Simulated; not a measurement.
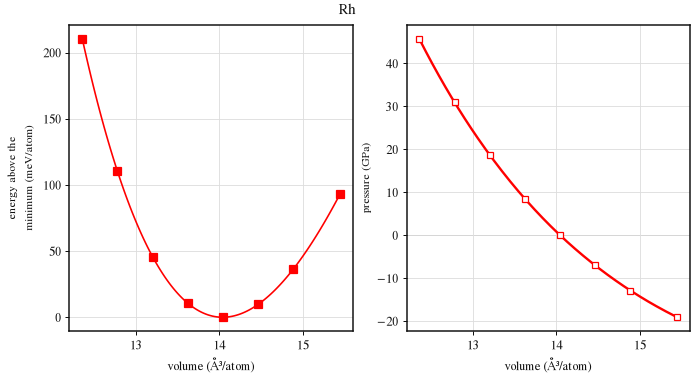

The plot gives the computed energy above the minimum and pressure against volume for Rh, space group Fm-3m (No. 225).

Cell as given: a = 2.708 Å, b = 2.708 Å, c = 2.708 Å, α = 60.00°, β = 60.00°, γ = 60.00°; 1 atom.

Calculation: third-order Birch-Murnaghan fit to density functional energies at scaled volumes of the given relaxed cell, shape and atoms relaxed at each volume (as far as symmetry leaves them free); energies count from the fitted minimum; plane waves with PAW datasets, Γ-centred k mesh. Level: PBE, no spin polarisation.

- wave cutoff: 420 eV
- k mesh: 18×18×18
- occupations: Gaussian
- smearing width: 0.1 eV

**Give the fitted equation-of-state parameters.**

A third-order Birch–Murnaghan fit gives V0 = 14.04 Å³/atom, B0 = 257 GPa and B′ = 5.2.

**What does the pressure do across the range?**

It falls from 45.65 GPa at volume 12.360 Å³/atom to −19.12 GPa at 15.450 Å³/atom, and changes sign near 14.04 Å³/atom.

Wall times, where recorded: PBE cell relaxation, 2.2 s on 4 threads of Arm Neoverse V2; PBE single point (7 runs), 2.4 to 4.2 s each on one thread of Intel Xeon Platinum 8259CL (Skylake/Cascade Lake). This isn't a like-for-like benchmark. The hosts were shared, and the program was a development build.
